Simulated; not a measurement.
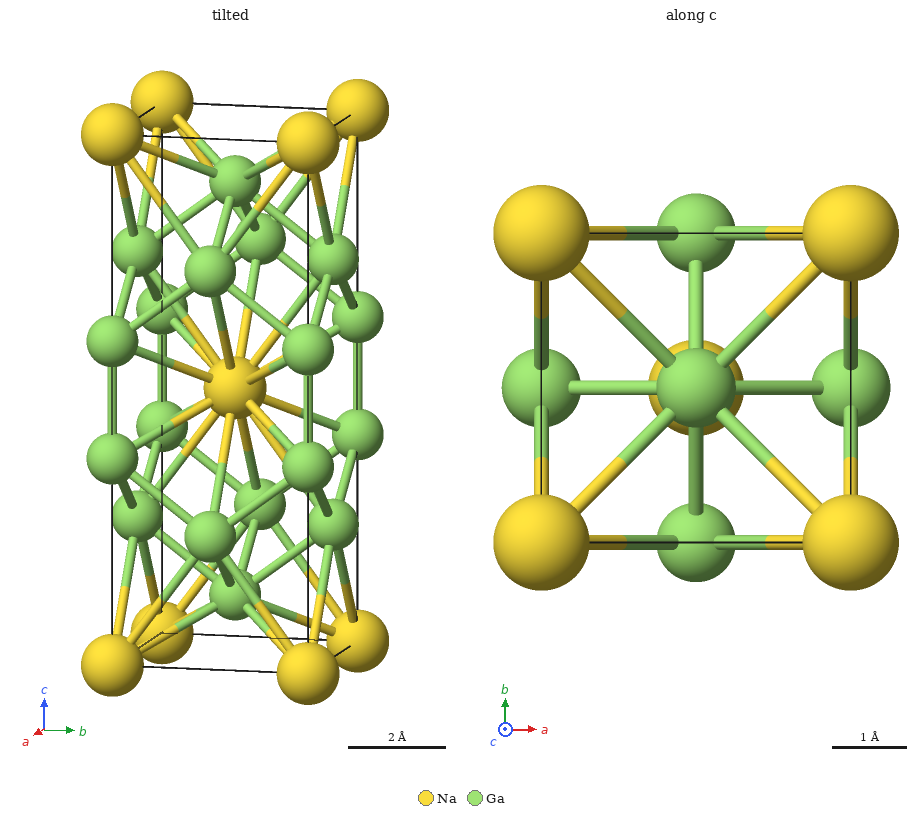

Drawn in the ball-and-stick manner and seen slightly off an axis and along the c axis. The wireframe shows the conventional unit cell. Cell: a = 4.18 Å, b = 4.18 Å, c = 11.15 Å, α = 90.00°, β = 90.00°, γ = 90.00°.

The structure was taken from a structure as deposited in the Crystallography Open Database. Earlier steps of the study, as a rule a relaxation of our own, may have changed the cell and positions, so they can lie some per cent off the listed ones. It was run through an electronic-structure code as a DFT input.

### Describe the crystal.

The stoichiometry is NaGa$_{4}$. The space group is I4/mmm (No. 139); the lattice is body-centred tetragonal. One cell contains 2 Na, 8 Ga, 10 atoms in all. Taking every contact within bonding distance, one finds Na 16 and Ga 8 to 9 (mean 8.5).

Setup: DFT PBEsol, scalar-relativistic, plane waves, PAW; wavefunction cutoff 420 eV, k-points about 0.18 Å⁻¹ apart, Gaussian smearing of 0.1 eV, no spin polarisation.

### What is the electronic character?

A metal: bands cross the Fermi level.

### What are the atomic charges by Bader's partition?

Na +0.81 e; Ga -0.31 to -0.10 e.

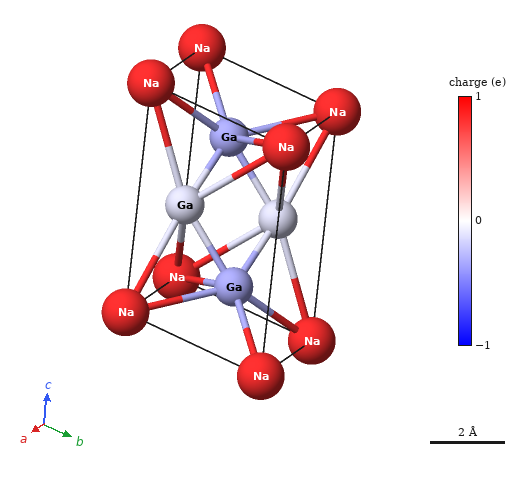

The atoms coloured by those charges. The run's cell of 5 atoms is drawn in a reduced setting, so axes and origin can differ from the first picture.

### Does the calculation find this structure at rest?

Yes. All forces vanish to within 0.01 eV/Å. The pressure is 0.0 GPa, close to zero.

The PBEsol single point behind this (5 atoms in its input) took 3.1 min (wall time) on one thread of AMD EPYC 7R43 (Zen 3), with a peak memory of 1.3 GiB. Command: `dft run input.yaml --threads 1 --pin off --max-ram 2560MiB --backend cpu --events-out ev --progress --plain --runs-dir out`. The host was shared with other jobs. The program was a development build.
